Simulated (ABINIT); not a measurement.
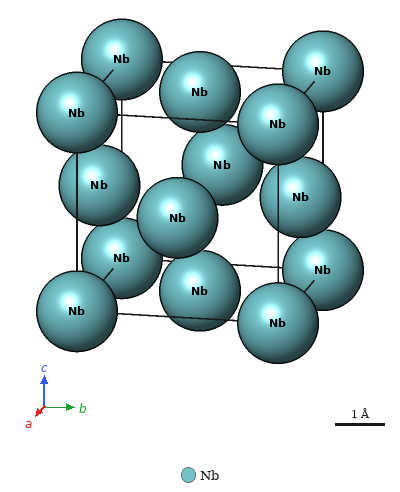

**Figure 1.** The input geometry (spheres-only view of the cell 4 times as large as that of the calculation, set on its symmetry axes, seen slightly off an axis). An atom can appear more than once, as a periodic image.

**Run report: Nb, single-point calculation**

System: Nb (Fm-3m, 1 atom in the cell).
Method: Kohn-Sham DFT of a periodic cell, RPBE, SPMS NC PBE v1.0, no spin polarisation (ABINIT 10.8.3).

The structure derives from an entry of the Crystallography Open Database.

## Log
```
.Version 10.8.3 of ABINIT
 Symmetries : space group Fm -3 m (#225); Bravais cF (face-center cubic)
================================================================================
 Values of the parameters that define the memory need of the present run
     intxc =       0    ionmov =       0      iscf =       7    lmnmax =       6
     lnmax =       6     mgfft =      24  mpssoang =       3    mqgrid =    3001
     natom =       1  nloc_mem =       1    nspden =       1   nspinor =       1
    nsppol =       1      nsym =      48    n1xccc =    2501    ntypat =       1
    occopt =       4   xclevel =       2
       mpw =         600          nfft =       13824          nkpt =          56
================================================================================
================================================================================

--------------------------------------------------------------------------------
------------- Echo of variables that govern the present computation ------------
--------------------------------------------------------------------------------
 -outvars: echo values of preprocessed input variables --------
            acell      1.0000000000E+00  1.0000000000E+00  1.0000000000E+00 Bohr
              amu      9.29063800E+01
             ecut      2.10000000E+01 Hartree
           enunit           2
                       outvar_i_n : Printing only first  50 k-points.
              ixc          15
                       outvar_i_n : Printing only first  50 k-points.
         kptrlatt       11    0    0      0   11    0      0    0   11
          kptrlen      6.21751615E+01
            natom           1
            nband          11
            ngfft          24      24      24
             nkpt          56
            nstep         100
             nsym          48
           ntypat           1
                       prtocc : prtvol=0, do not print more k-points.
           occopt           4
           prtden           0
        prtebands           0
           prteig           0
            prtwf           0
            rprim      0.0000000000E+00  3.9967707536E+00  3.9967707536E+00
                       3.9967707536E+00  0.0000000000E+00  3.9967707536E+00
                       3.9967707536E+00  3.9967707536E+00  0.0000000000E+00
          spgroup         225
           tolvrs      1.00000000E-10
           tsmear      1.83746611E-03 Hartree
            typat      1
                       outvars : Printing only first  50 k-points.
            znucl       41.00000

================================================================================

 chkinp: Checking input parameters for consistency.

================================================================================
== DATASET  1 ==================================================================

--- !DatasetInfo
iteration_state: {dtset: 1, }
dimensions: {natom: 1, nkpt: 56, mband: 11, nsppol: 1, nspinor: 1, nspden: 1, mpw: 600, }
cutoff_energies: {ecut:  21.0, pawecutdg:  -1.0, }
electrons: {nelect:   1.30000000E+01, charge:   0.00000000E+00, occopt:   4.00000000E+00, tsmear:   1.83746611E-03, }
meta: {optdriver: 0, ionmov: 0, optcell: 0, iscf: 7, paral_kgb: 0, }
...

 Exchange-correlation functional for the present dataset will be:
  GGA: RPBE functional - ixc=15
  Hammer, L. B. Hansen, and J. K. Norskov, PRB 59, 7413 (1999)

 Real(R)+Recip(G) space primitive vectors, cartesian coordinates (Bohr,Bohr^-1):
 R(1)=  0.0000000  3.9967708  3.9967708  G(1)= -0.1251010  0.1251010  0.1251010
 R(2)=  3.9967708  0.0000000  3.9967708  G(2)=  0.1251010 -0.1251010  0.1251010
 R(3)=  3.9967708  3.9967708  0.0000000  G(3)=  0.1251010  0.1251010 -0.1251010
 Unit cell volume ucvol=  1.2769024E+02 bohr^3
 Angles (23,13,12)=  6.00000000E+01  6.00000000E+01  6.00000000E+01 degrees

 getcut: wavevector=  0.0000  0.0000  0.0000  ngfft=  24  24  24
         ecut(hartree)=     21.000   => boxcut(ratio)=   2.05832

--- Pseudopotential description ------------------------------------------------
- pspini: atom type   1  psp file is ./41_Nb_13_1.5_1.7_pbe_n_v1.0.psp8
    8   11    2    4       600   0.00000      pspcod,pspxc,lmax,lloc,mmax,r2well
    5.99000000000000    5.00000000000000    0.00000000000000   rchrg,fchrg,qchrg
     nproj     2     2     2
     extension_switch     1

   2.65634020E+02                                ecore*ucvol(ha*bohr**3)
--------------------------------------------------------------------------------

================================================================================

--- !BeginCycle
iteration_state: {dtset: 1, }
solver: {iscf: 7, nstep: 100, nline: 4, wfoptalg: 0, }
tolerances: {tolvrs: 1.00E-10, }
...

     iter   Etot(hartree)      deltaE(h)  residm     vres2
 ETOT  1  -62.542065090504    -6.254E+01 8.557E-02 3.551E+01
 ETOT  2  -62.568019135903    -2.595E-02 1.015E-02 5.664E+00
 ETOT  3  -62.570638916008    -2.620E-03 8.020E-04 2.858E-03
 ETOT  4  -62.570639985072    -1.069E-06 5.095E-04 6.289E-05
 ETOT  5  -62.570640002933    -1.786E-08 2.616E-04 3.271E-07
 ETOT  6  -62.570640003006    -7.351E-11 3.361E-04 2.505E-09
 ETOT  7  -62.570640003006     1.208E-13 1.659E-04 1.492E-11

 At SCF step    7       vres2   =  1.49E-11 < tolvrs=  1.00E-10 =>converged.

 Cartesian components of stress tensor (hartree/bohr^3)
  sigma(1 1)=  1.89288839E-04  sigma(3 2)=  0.00000000E+00
  sigma(2 2)=  1.89288839E-04  sigma(3 1)=  0.00000000E+00
  sigma(3 3)=  1.89288839E-04  sigma(2 1)=  0.00000000E+00

--- !ResultsGS
iteration_state: {dtset: 1, }
comment   : Summary of ground state results
lattice_vectors:
- [  0.0000000,   3.9967708,   3.9967708, ]
- [  3.9967708,   0.0000000,   3.9967708, ]
- [  3.9967708,   3.9967708,   0.0000000, ]
lattice_lengths: [   5.65229,    5.65229,    5.65229, ]
lattice_angles: [ 60.000,  60.000,  60.000, ] # degrees, (23, 13, 12)
lattice_volume:   1.2769024E+02
convergence: {deltae:  1.208E-13, res2:  1.492E-11, residm:  1.659E-04, diffor: null, }
etotal    :  -6.25706400E+01
entropy   :   0.00000000E+00
fermie    :   4.77915448E-01
cartesian_stress_tensor: # hartree/bohr^3
- [  1.89288839E-04,   0.00000000E+00,   0.00000000E+00, ]
- [  0.00000000E+00,   1.89288839E-04,   0.00000000E+00, ]
- [  0.00000000E+00,   0.00000000E+00,   1.89288839E-04, ]
pressure_GPa:  -5.5691E+00
xred      :
- [  0.0000E+00,   0.0000E+00,   0.0000E+00, Nb]
cartesian_forces: # hartree/bohr
- [ -0.00000000E+00,  -0.00000000E+00,  -0.00000000E+00, ]
force_length_stats: {min:   0.00000000E+00, max:   0.00000000E+00, mean:   0.00000000E+00, }
...

 Integrated electronic density in atomic spheres:
 ------------------------------------------------
 Atom  Sphere_radius  Integrated_density
    1        2.00000          9.38170403
================================================================================

 ----iterations are completed or convergence reached----

 Mean square residual over all n,k,spin=   43.518E-08; max=  16.595E-05
 reduced coordinates (array xred) for    1 atoms
       0.000000000000      0.000000000000      0.000000000000
 rms dE/dt=  0.0000E+00; max dE/dt=  0.0000E+00; dE/dt below (all hartree)
    1       0.000000000000      0.000000000000      0.000000000000

 cartesian coordinates (angstrom) at end:
    1      0.00000000000000     0.00000000000000     0.00000000000000

 cartesian forces (hartree/bohr) at end:
    1     -0.00000000000000    -0.00000000000000    -0.00000000000000
 frms,max,avg= 0.0000000E+00 0.0000000E+00   0.000E+00  0.000E+00  0.000E+00 h/b

 cartesian forces (eV/Angstrom) at end:
    1     -0.00000000000000    -0.00000000000000    -0.00000000000000
 frms,max,avg= 0.0000000E+00 0.0000000E+00   0.000E+00  0.000E+00  0.000E+00 e/A
 length scales=  1.000000000000  1.000000000000  1.000000000000 bohr
              =  0.529177210544  0.529177210544  0.529177210544 angstroms
 Fermi (or HOMO) energy (hartree) =   0.47792   Average Vxc (hartree)=  -0.45964
 Eigenvalues (hartree) for nkpt=  56  k points:
 kpt#   1, nband= 11, wtk=  0.00075, kpt=  0.0000  0.0000  0.0000 (reduced coord)
  -1.53718   -0.63384   -0.63384   -0.63384    0.25081    0.48199    0.48199    0.48199
   0.57647    0.57647    0.91599
      occupation numbers for kpt#   1
   2.00000    2.00000    2.00000    2.00000    2.00000    0.00283    0.00283    0.00283
   0.00000    0.00000    0.00000
 prteigrs : prtvol=0 or 1, do not print more k-points.

 Fermi (or HOMO) energy (eV) =  13.00474   Average Vxc (eV)= -12.50757
 Eigenvalues (   eV  ) for nkpt=  56  k points:
 kpt#   1, nband= 11, wtk=  0.00075, kpt=  0.0000  0.0000  0.0000 (reduced coord)
 -41.82869  -17.24775  -17.24775  -17.24775    6.82477   13.11564   13.11564   13.11564
  15.68648   15.68648   24.92525
 prteigrs : prtvol=0 or 1, do not print more k-points.

--- !EnergyTerms
iteration_state     : {dtset: 1, }
comment             : Components of total free energy in Hartree
kinetic             :  1.77529143232725E+01
hartree             :  7.89720275114068E+00
xc                  : -1.32304752331692E+01
Ewald energy        : -4.84667334139264E+01
psp_core            :  2.08030006523322E+00
local_psp           : -3.47793638641652E+01
non_local_psp       :  6.17550082204727E+00
internal            : -6.25706545495672E+01
'-kT*entropy'       :  1.45465610163925E-05
total_energy        : -6.25706400030061E+01
total_energy_eV     : -1.70263385278003E+03
band_energy         : -4.94826628831112E+00
...

 Cartesian components of stress tensor (hartree/bohr^3)
  sigma(1 1)=  1.89288839E-04  sigma(3 2)=  0.00000000E+00
  sigma(2 2)=  1.89288839E-04  sigma(3 1)=  0.00000000E+00
  sigma(3 3)=  1.89288839E-04  sigma(2 1)=  0.00000000E+00

-Cartesian components of stress tensor (GPa)         [Pressure= -5.5691E+00 GPa]
- sigma(1 1)=  5.56906991E+00  sigma(3 2)=  0.00000000E+00
- sigma(2 2)=  5.56906991E+00  sigma(3 1)=  0.00000000E+00
- sigma(3 3)=  5.56906991E+00  sigma(2 1)=  0.00000000E+00

== END DATASET(S) ==============================================================
================================================================================

 -outvars: echo values of variables after computation  --------
            acell      1.0000000000E+00  1.0000000000E+00  1.0000000000E+00 Bohr
           etotal     -6.2570640003E+01
            fcart     -0.0000000000E+00 -0.0000000000E+00 -0.0000000000E+00
            rprim      0.0000000000E+00  3.9967707536E+00  3.9967707536E+00
                       3.9967707536E+00  0.0000000000E+00  3.9967707536E+00
                       3.9967707536E+00  3.9967707536E+00  0.0000000000E+00
           strten      1.8928883894E-04  1.8928883894E-04  1.8928883894E-04
                       0.0000000000E+00  0.0000000000E+00  0.0000000000E+00
 Calculation completed.
```

This output came from the following input.

## The input
```
# Pseudopotentials
pp_dirpath "./"
pseudos "41_Nb_13_1.5_1.7_pbe_n_v1.0.psp8"

# Structure
acell 3*1.0
rprim
     0.0000000000     3.9967707536     3.9967707536
     3.9967707536     0.0000000000     3.9967707536
     3.9967707536     3.9967707536     0.0000000000
ntypat 1
znucl 41
natom 1
typat 1
xcart
     0.0000000000     0.0000000000     0.0000000000 Angstrom

# Plane-wave basis
ecut 21.0

# k points
kptopt 1
ngkpt 11 11 11
nshiftk 1
shiftk 0.0 0.0 0.0

# Exchange and correlation
ixc 15

# Bands and occupations
nband 11
occopt 4
tsmear 0.05 eV

# SCF cycle
nstep 100
tolvrs 1.0e-10

# Output
iomode 3
prtwf 0
prtden 0
prteig 0
prtebands 0
enunit 2
```

Launched with:
```bash
abinit run.abi > log 2>&1
```

## Summary

- outcome: converged
- space group (tolerance 0.01 Å): Fm-3m (225)
- electrons treated: 13
- free energy: −1702.6339 eV
- Fermi energy: 13.005 eV
- gap on the k-point mesh: none (metallic)
- pressure: −5.57 GPa
- largest force (length of the vector): under 0.001 eV/Å
- hardware: 1 thread of Arm Neoverse V1, 24 GiB of memory available, shared host
- wall time: 7.2 s
- peak memory: 0.06 GiB

Points of doubt noted for this run: cutoff too low for stress. The cell is under a tension of 5.6 GPa at this level, so it is not at its volume of zero pressure.
